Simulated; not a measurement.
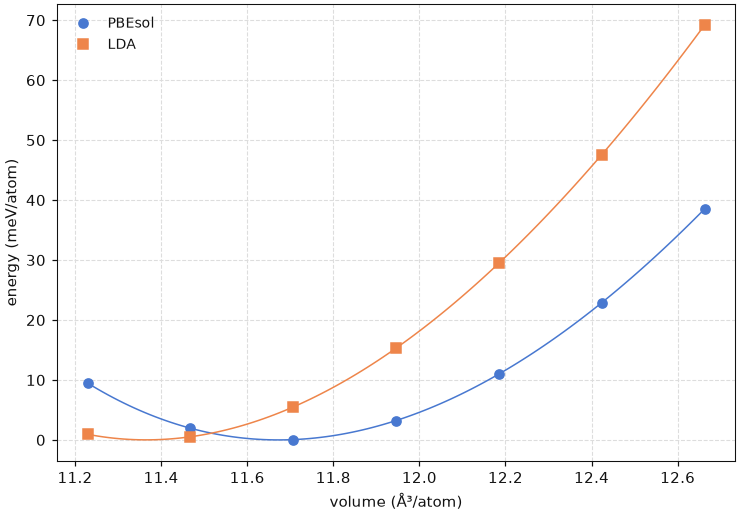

Energy against volume, with one curve for each functional, for Al₂O₃ (space group P-3m1).

The fitted equilibrium volumes, smallest first, are LDA 11.365, PBEsol 11.673 Å³/atom. The fitted bulk moduli, smallest first, are PBEsol 168.7, LDA 179.6 GPa.

Calculation: all-electron LAPW DFT, no spin polarisation; energies at scaled volumes of the given cell, shape and fractions fixed, counted from the fit's minimum, third-order Birch-Murnaghan fit. All runs: no spin polarisation.

```csv
setting,value
k mesh,10×10×4
occupations,Fermi–Dirac
smearing width,0.05 eV
potentials,"all electron LAPW, scalar relativistic"
```

Caveats: the atomic fractions, and in a volume scan the shape, are frozen while scaling, which makes layered, chain and framework solids too stiff.

Wall times with 5 atoms in the input: LDA equation of state, 48 s; PBEsol equation of state, 51 s. They ran on 4 threads of Intel Xeon Platinum 8488C (Sapphire Rapids). Each time covers all that its run computed. The hosts were shared with other jobs. The program was a development build.
